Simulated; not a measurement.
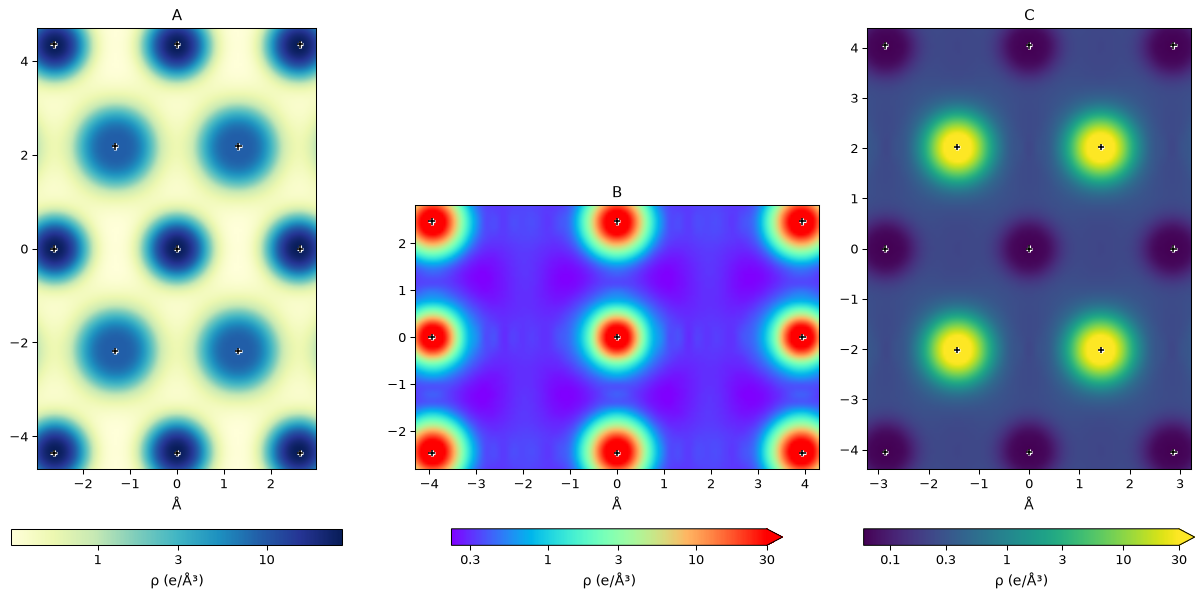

The valence pseudo-density of 3 systems, each on a plane through atoms (crosses mark nuclei in the plane).

Level of theory: DFT PBEsol, scalar-relativistic, plane waves, PAW.

System 1: MnIr, the (101) plane of the conventional cell. Space group Pmmm; changed on purpose from its base cell (strain -0.0750 x Voigt [0, 1, 0, 0, 0, 0], atoms carried along); computed pressure about 32 GPa in this cell; spin-polarised.

System 2: Co₂Ge, the (100) plane of the conventional cell. Space group P6₃/mmc; a structure from a database of computed crystals, not necessarily the ambient phase; computed without spin polarisation.

```yaml
crystal:
  lattice:
    - [3.94742, 0.00000, 0.00000]
    - [-1.97371, 3.41856, 0.00000]
    - [0.00000, 0.00000, 4.93151]
  atoms:
    - { symbol: Co, position: [0.66667, 0.33333, 0.25000] }
    - { symbol: Co, position: [0.00000, 0.00000, 0.50000] }
    - { symbol: Co, position: [0.00000, 0.00000, 0.00000] }
    - { symbol: Co, position: [0.33333, 0.66667, 0.75000] }
    - { symbol: Ge, position: [0.33333, 0.66667, 0.25000] }
    - { symbol: Ge, position: [0.66667, 0.33333, 0.75000] }
```

System 3: AlNi, the (11̄0) plane of the standardised cell. Space group P4/mmm; a structure from a database of computed crystals, not necessarily the ambient phase; computed without spin polarisation.

```
Al Ni
1.0
     2.02133   -2.02135    0.00000
     2.02133    2.02135    0.00000
     0.00000    0.00000    2.86941
Al Ni
1 1
Direct
  0.00000 0.00000 0.00000
  0.50000 0.50000 0.50000
```

Question: Match each panel to its system.

Answer: Panel A is system 1, MnIr: the plane holds Mn and Ir. Mn–Ir (2.54 Å): the density is about 0.48 e/Å³ at the midpoint. Panel B is system 2, Co₂Ge: the plane holds Co and Ge. Co–Ge (2.47 Å): the density is about 0.41 e/Å³ at the midpoint. Panel C is system 3, AlNi: the plane holds Al and Ni. Al–Ni (2.48 Å): ρ at the midpoint is about 0.31 e/Å³.

Wall-clock times: PBEsol single point (2 atoms), 70 s; PBEsol cell relaxation (2 runs, 2 to 6 atoms), 1.9 to 2.8 min each. They ran on one thread of various Arm Neoverse and Intel Xeon processors. Launch command: `dft run input.yaml --threads 1 --pin off --max-ram 2560MiB --backend cpu --events-out ev --progress --plain --runs-dir out`. This isn't a like-for-like benchmark. The hosts were shared, and the program was a development build.
